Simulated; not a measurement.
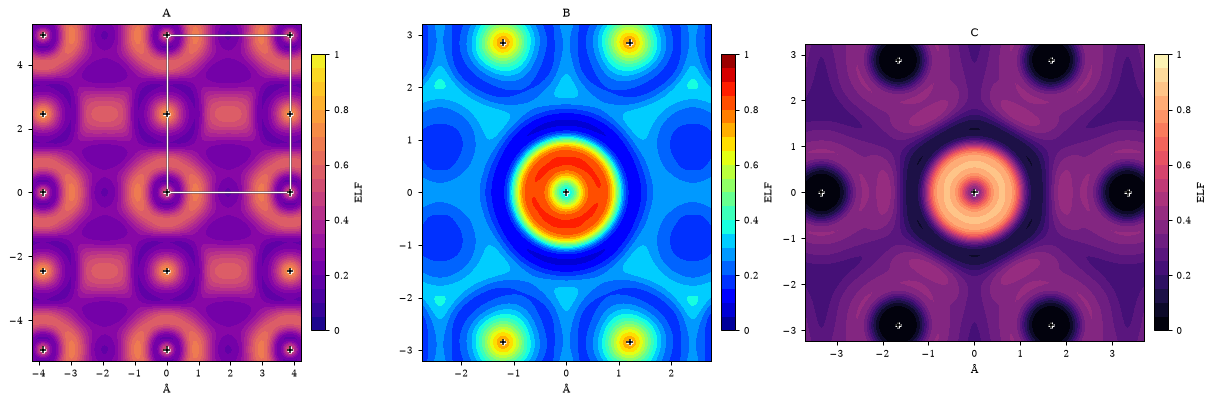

The electron localisation function of 3 systems, each on a plane through atoms (crosses mark nuclei in the plane).

Computed with DFT PBEsol, scalar-relativistic, plane waves, PAW.

System 1: YPb3, the (111) plane of the conventional cell. Space group Pm-3m; changed on purpose from its base cell (volume × 0.94); computed pressure about 4 GPa in this cell; computed without spin polarisation.

```cif
data_structure
_symmetry_space_group_name_H-M 'P 1'
_symmetry_Int_Tables_number 1
_cell_length_a 4.7090
_cell_length_b 4.7090
_cell_length_c 4.7090
_cell_angle_alpha 90.000
_cell_angle_beta 90.000
_cell_angle_gamma 90.000
_cell_volume 104.42
loop_
_atom_site_label
_atom_site_type_symbol
_atom_site_fract_x
_atom_site_fract_y
_atom_site_fract_z
_atom_site_occupancy
Y1 Y 0.00000 0.00000 0.00000 1
Pb1 Pb 0.00000 0.50000 0.50000 1
Pb2 Pb 0.50000 0.00000 0.50000 1
Pb3 Pb 0.50000 0.50000 0.00000 1
```

System 2: SiNi2, the (010) plane of the conventional cell. Space group P6₃/mmc; computed without spin polarisation.

```
CELL_PARAMETERS angstrom
3.86846 0.00000 0.00000
-1.93423 3.35019 0.00000
0.00000 0.00000 4.91699
ATOMIC_POSITIONS crystal
Si 0.33333 0.66667 0.75000
Si 0.66667 0.33333 0.25000
Ni 0.00000 0.00000 0.00000
Ni 0.00000 0.00000 0.50000
Ni 0.33333 0.66667 0.25000
Ni 0.66667 0.33333 0.75000
```

System 3: YNi5, the (011) plane of the conventional cell. Space group P6/mmm; spin-polarised.

```cif
data_structure
_symmetry_space_group_name_H-M 'P 1'
_symmetry_Int_Tables_number 1
_cell_length_a 4.8104
_cell_length_b 4.8104
_cell_length_c 3.8997
_cell_angle_alpha 90.000
_cell_angle_beta 90.000
_cell_angle_gamma 120.000
_cell_volume 78.15
loop_
_atom_site_label
_atom_site_type_symbol
_atom_site_fract_x
_atom_site_fract_y
_atom_site_fract_z
_atom_site_occupancy
Y1 Y 0.00000 0.00000 0.00000 1
Ni1 Ni 0.50000 0.00000 0.50000 1
Ni2 Ni 0.50000 0.50000 0.50000 1
Ni3 Ni 0.00000 0.50000 0.50000 1
Ni4 Ni 0.33333 0.66667 0.00000 1
Ni5 Ni 0.66667 0.33333 0.00000 1
```

Q: Match each panel to its system.

A: Panel A is system 2, SiNi2: the plane holds Si and Ni. Si–Ni (2.46 Å): the ELF peaks at about 0.60 in the valence shell of Si, 0.9 Å from its nucleus, and is about 0.40 at the midpoint. Panel B is system 3, YNi5: the plane holds Y and Ni. Ni–Ni (2.41 Å): the ELF is about 0.25 at the midpoint; no shared electron pair shows on this line. Panel C is system 1, YPb3: the plane holds Y and Pb. Y–Pb (3.33 Å): the ELF is about 0.30 at the midpoint and 0.10 at its lowest between the atoms: no localised pair shows between them.

Wall times: PBEsol single point (4 atoms), 13 s; PBEsol cell relaxation (2 runs, 6 atoms), 70 s to 11 min each. They ran on one thread of Arm Neoverse V1 or Arm Neoverse V2. Launch command: `dft run input.yaml --threads 1 --pin off --max-ram 2560MiB --backend cpu --events-out ev --progress --plain --runs-dir out`. The times give a sense of scale, and aren't a controlled comparison. The hosts were shared, and the program was a development build.
